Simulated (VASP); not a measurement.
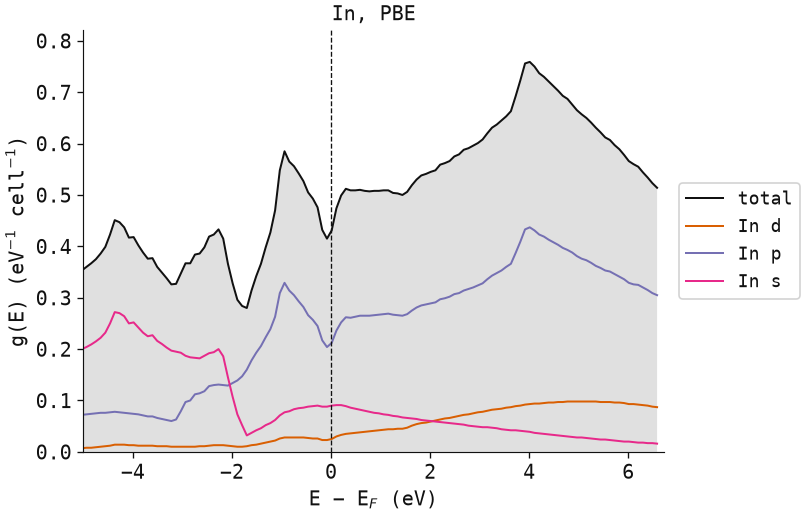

Write a caption that states what the plot shows.

Density of states of fcc In, space group Fm-3m (No. 225), 1 atom in the primitive cell (cubic a = 4.794 Å). Level of theory: PBE, VASP PAW PBE potentials, release 64 (In), no spin polarisation, no spin-orbit coupling, 18×18×18 k mesh in the self-consistent step, 520 eV cutoff, Gaussian smearing of 0.1 eV; code VASP. Energies are counted from the Fermi level. The partial curves are projected inside the PAW spheres; the rest of the total lies in parts that aren't drawn and between the spheres.

It is a metal. The density of states at the Fermi level is about 0.45 per eV and cell (mean within 0.25 eV). By projected weight, the states within 0.3 eV of the Fermi level are In p (66 %) and In s (26 %).

The density of states was taken on a 27×27×27 mesh with the tetrahedron method. Spin-orbit coupling is left out, which matters for In. This isn't the form of In at room conditions, which is tetragonal. The cell was derived from a database entry in an earlier step, so it needn't be the measured one.

Run time: the VASP run behind this took 87 s on one MPI rank of Intel Xeon Platinum 8488C (Sapphire Rapids). The command was `mpirun -np 1 vasp_std > vasp.out`. The host was shared with other jobs, which can slow a run.
